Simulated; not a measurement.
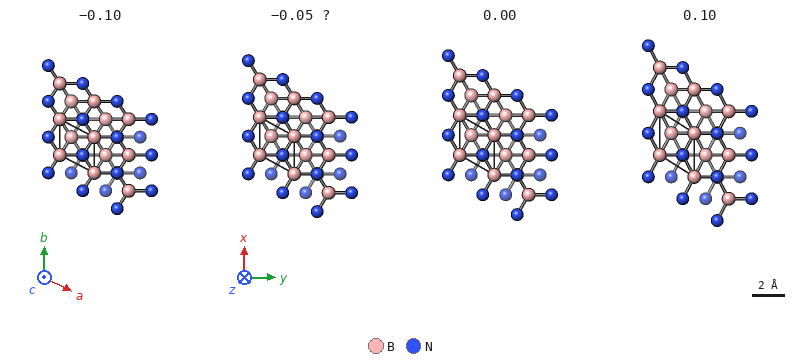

A scan of solid BN (R3m): the cell is strained along x alone, with the atoms kept at their fractional coordinates. x, y and z are the Cartesian axes of the input. The picture is a ball-and-stick view of the conventional cell (3 times the calculation's cell), repeated 2 × 2 × 1 with one cell outlined, seen along the c axis. Lengths and directions refer to the drawn axes.

Level of theory: DFT LDA, scalar-relativistic, plane waves, PAW. Settings: plane-wave cutoff 420 eV; k-point mesh 12 × 12 × 12; occupations gaussian; smearing width 0.05 eV; no spin polarisation. Energies (free energies at the smearing named) are counted from the cell as listed in its source, which wasn't relaxed.

```json
{"strain": "−0.1000", "E − E(ref) (meV/atom)": "282.3"}
{"strain": "−0.0750", "E − E(ref) (meV/atom)": "142.9"}
{"strain": "−0.0500", "E − E(ref) (meV/atom)": "?"}
{"strain": "−0.0250", "E − E(ref) (meV/atom)": "8.3"}
{"strain": "0.0000", "E − E(ref) (meV/atom)": "0.0"}
{"strain": "0.0250", "E − E(ref) (meV/atom)": "23.4"}
{"strain": "0.0500", "E − E(ref) (meV/atom)": "73.8"}
{"strain": "0.0750", "E − E(ref) (meV/atom)": "146.7"}
{"strain": "0.0875", "E − E(ref) (meV/atom)": "190.4"}
{"strain": "0.1000", "E − E(ref) (meV/atom)": "238.5"}
```

Question: Estimate the missing energy from the other rows, and compare with the calculation.

Answer: A straight line between the two neighbours gives 75.6 meV/atom. A cubic through the four nearest rows (−0.1000, −0.0750, −0.0250, 0.0000) gives, with Lagrange weights, (−0.1667)(282.3) + (0.6667)(142.9) + (0.6667)(8.3) + (−0.1667)(0.0) = 53.7 meV/atom. The calculation gives 53.9 meV/atom, so the cubic is 0.2 meV/atom too low and the straight line 21.7 meV/atom too high, as the curve bends upwards here.

The whole profile:

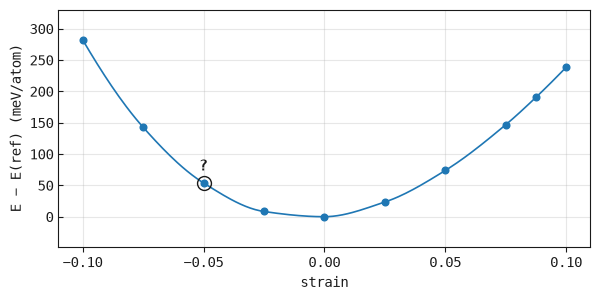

Cost: 10 of the runs behind this (LDA single point; inputs of 2 atoms) took 5 to 25 s of wall time each (median 13 s), on one thread of Intel Xeon at 2.5 GHz (Skylake/Cascade Lake). Launch command: `dft run input.yaml --threads 1 --pin off --max-ram 2560MiB --backend cpu --events-out ev --progress --plain --runs-dir out`. The hosts were shared with other jobs. The program was a development build.
